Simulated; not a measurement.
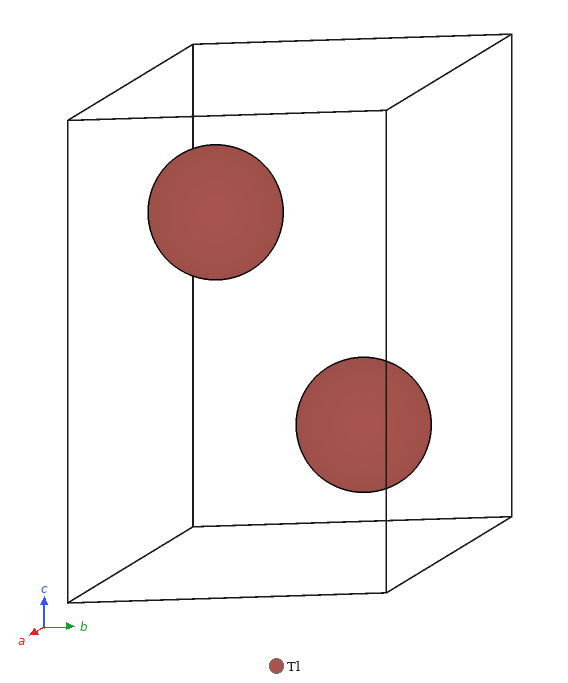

A spheres-only rendering, viewed slightly off an axis. Atoms at the boundary of the conventional unit cell (the box) are drawn once for each face, edge or corner they touch.

> Count the atoms in the cell.

2 (thallium), counting shared atoms by their share.

> What lattice type does the structure have?

Primitive hexagonal.

> Name the space group.

P6_3/mmc (No. 194), with Tl on 2c.

> What is the name of this structure type?

Hexagonal close-packed (Mg type).

The structure was taken from a measured structure from the Crystallography Open Database. Earlier steps of the study may have refined or changed the cell and positions. It was run through an electronic-structure code as a DFT input.
